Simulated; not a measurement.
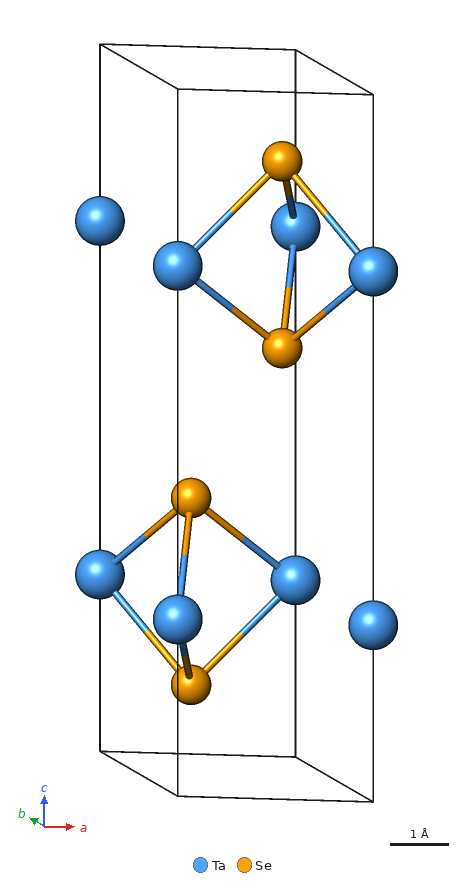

Drawn in the ball-and-stick manner and seen slightly off an axis. The edges of the conventional unit cell are marked.

What is the chemical formula?

TaSe2. The cell holds 2 Ta, 4 Se, counting shared atoms by their share.

Identify the Bravais lattice.

Primitive hexagonal.

In how many dimensions do the bonds extend?

The contacts within bonding distance build TaSe2 layers parallel to (001).

The cell started as a structure as deposited in the Crystallography Open Database. The atoms were relaxed in a fixed cell with the program, DFT PBEsol, scalar-relativistic, plane waves, PAW.

Timing: the PBEsol relaxation behind this (6 atoms in its input) took 21 s of wall time on 4 threads of Arm Neoverse V2, with a peak memory of 0.76 GiB. The host was shared, and the program was a development build.
